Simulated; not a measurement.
The calculation's input:

```
crystal:
  lattice:
    - [1.0e-10, 5.4944476069, -5.1427755738]
    - [4.7583312073, -2.7472238035, -5.1427755738]
    - [-4.7583312073, -2.7472238034, -5.1427755738]
  atoms:
    - { symbol: Al, position: [0.0002348709, 0.0002348709, 0.0002348709] }
    - { symbol: Al, position: [0.3335682043, 0.6669015376, 0.0002348709] }
    - { symbol: Al, position: [0.0002348709, 0.3335682043, 0.6669015376] }
    - { symbol: Al, position: [0.6669015376, 0.3335682043, 0.0002348709] }
    - { symbol: Al, position: [0.3335682043, 0.0002348709, 0.6669015376] }
    - { symbol: Al, position: [0.0002348709, 0.6669015376, 0.3335682043] }
    - { symbol: Al, position: [0.6669015376, 0.6669015376, 0.6669015376] }
    - { symbol: Al, position: [0.3335682043, 0.3335682043, 0.3335682043] }
    - { symbol: Al, position: [0.6669015376, 0.0002348709, 0.3335682043] }
    - { symbol: Ga, position: [0.9453540963, 0.2786874296, 0.2786874296] }
    - { symbol: Ga, position: [0.2786874296, 0.9453540963, 0.2786874296] }
    - { symbol: Ga, position: [0.9453540963, 0.612020763, 0.9453540963] }
    - { symbol: Ga, position: [0.612020763, 0.612020763, 0.2786874296] }
    - { symbol: Ga, position: [0.2786874296, 0.2786874296, 0.9453540963] }
    - { symbol: Ga, position: [0.9453540963, 0.9453540963, 0.612020763] }
    - { symbol: Ga, position: [0.612020763, 0.9453540963, 0.9453540963] }
    - { symbol: Ga, position: [0.2786874296, 0.612020763, 0.612020763] }
    - { symbol: Ga, position: [0.612020763, 0.2786874296, 0.612020763] }
    - { symbol: Sb, position: [0.0738899677, 0.407223301, 0.407223301] }
    - { symbol: "N", position: [0.407223301, 0.0738899677, 0.407223301] }
    - { symbol: "N", position: [0.0738899677, 0.7405566343, 0.0738899677] }
    - { symbol: "N", position: [0.7405566343, 0.7405566343, 0.407223301] }
    - { symbol: "N", position: [0.407223301, 0.407223301, 0.0738899677] }
    - { symbol: "N", position: [0.0738899677, 0.0738899677, 0.7405566343] }
    - { symbol: "N", position: [0.7405566343, 0.0738899677, 0.0738899677] }
    - { symbol: "N", position: [0.407223301, 0.7405566343, 0.7405566343] }
    - { symbol: "N", position: [0.7405566343, 0.407223301, 0.7405566343] }
    - { symbol: "N", position: [0.123943284, 0.123943284, 0.123943284] }
    - { symbol: "N", position: [0.4572766173, 0.7906099507, 0.123943284] }
    - { symbol: "N", position: [0.123943284, 0.4572766173, 0.7906099507] }
    - { symbol: "N", position: [0.7906099507, 0.4572766173, 0.123943284] }
    - { symbol: "N", position: [0.4572766173, 0.123943284, 0.7906099507] }
    - { symbol: "N", position: [0.123943284, 0.7906099507, 0.4572766173] }
    - { symbol: "N", position: [0.7906099507, 0.7906099507, 0.7906099507] }
    - { symbol: "N", position: [0.4572766173, 0.4572766173, 0.4572766173] }
    - { symbol: "N", position: [0.7906099507, 0.123943284, 0.4572766173] }
  host:
    lattice:
      - [3.1722208049, 0.0, 0.0]
      - [-1.5861104024, 2.7472238034, 0.0]
      - [0.0, 0.0, 5.1427755738]
    atoms:
      - { symbol: Al, position: [0.0, 0.0, 0.9992953872] }
      - { symbol: Ga, position: [0.6666666667, 0.3333333333, 0.4972710445] }
      - { symbol: "N", position: [0.6666666667, 0.3333333333, 0.1116634303] }
      - { symbol: "N", position: [0.0, 0.0, 0.628170148] }
basis:
  ecutwfc: 420
  xc_grid: 2
kpoints:
  mp_grid: { grid: [2, 2, 2], shift: [0.5, 0.5, 0.5] }
hamiltonian:
  xc: pbe
scf:
  occupations: { method: gaussian, width: 0.01 }
output:
  forces: true
  stress: false
  eigenvalues: true
  charged_corrections:
    defect_position: [0.07388997, 0.4072233, 0.4072233]
    epsilon: [[9.3114, 0.0, 0.0], [0.0, 9.3114, 0.0], [0.0, 0.0, 10.5144]]
  write_density: true
  write_potential: true
  elf: true
  volumetric_format: npy
relax:
  adjacent_minimum: "off"
  f_tol: 0.025
  max_steps: 45
```

Launched as:

```sh
dft run input.yaml --threads 4 --pin off --max-ram 6144MiB --backend cpu --events-out ev --progress --plain --runs-dir out
```

The fields are those of the relaxed geometry.

Theory: DFT PBE, scalar-relativistic, plane waves, PAW.

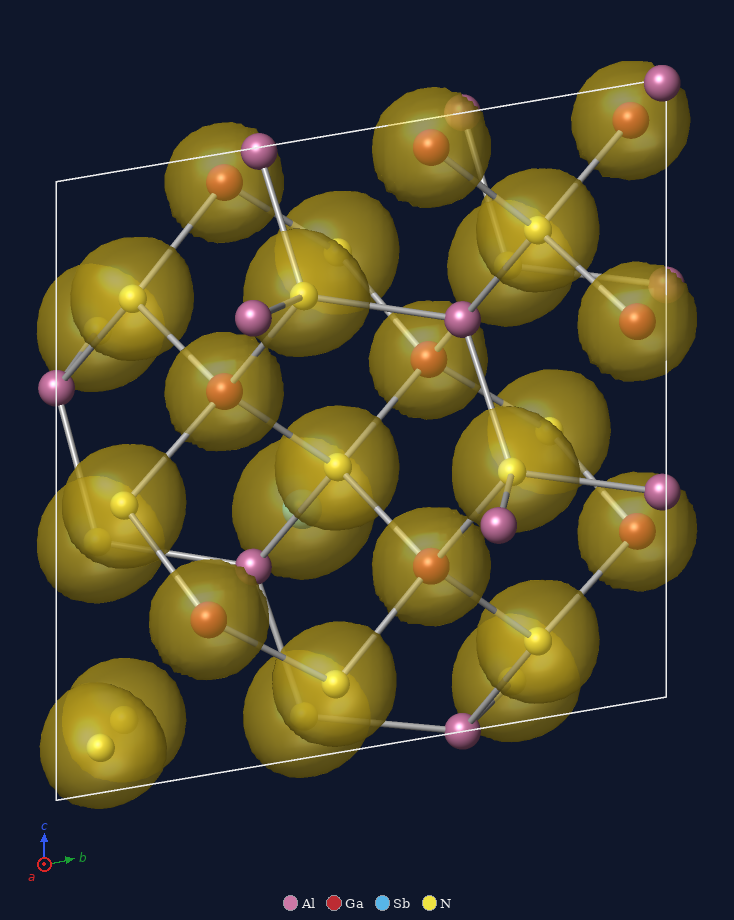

Al₉Ga₉SbN₁₇ (cell with a defect). Isosurface of the valence pseudo-density at 1 e/Å³ (yellow), seen along the a axis. Sticks mark near contacts.

What does this surface tell about the bonding?

Answer. At this value the density breaks into separate islands; it holds about 60 % of the electrons treated as valence (semicore included). It bridges none of the near contacts. It is pinched off along the shortest Al–N (1.83 Å), Ga–N (1.93 Å), Al–Sb (2.36 Å) and Ga–Sb (2.37 Å) contacts. On the grid the lowest density along these lines, outside the cores, is 0.63 e/Å³ (Al–N, 1.83 Å), 0.75 e/Å³ (Ga–N, 1.93 Å), 0.48 e/Å³ (Al–Sb, 2.36 Å) and 0.6 e/Å³ (Ga–Sb, 2.37 Å).

Metal or insulator at this level of theory?

Answer. It is gapped, with a Kohn–Sham gap of 2.4 eV at the computed k-points (the band edges may lie off the mesh, which would make the gap smaller).

Timing: a run of the PBE relaxation behind this (36 atoms in its input) took 51 s (wall time) on 4 threads of Arm Neoverse V2, with a peak memory of 0.97 GiB. The machine was shared, so the time is rough. The program was a development build.
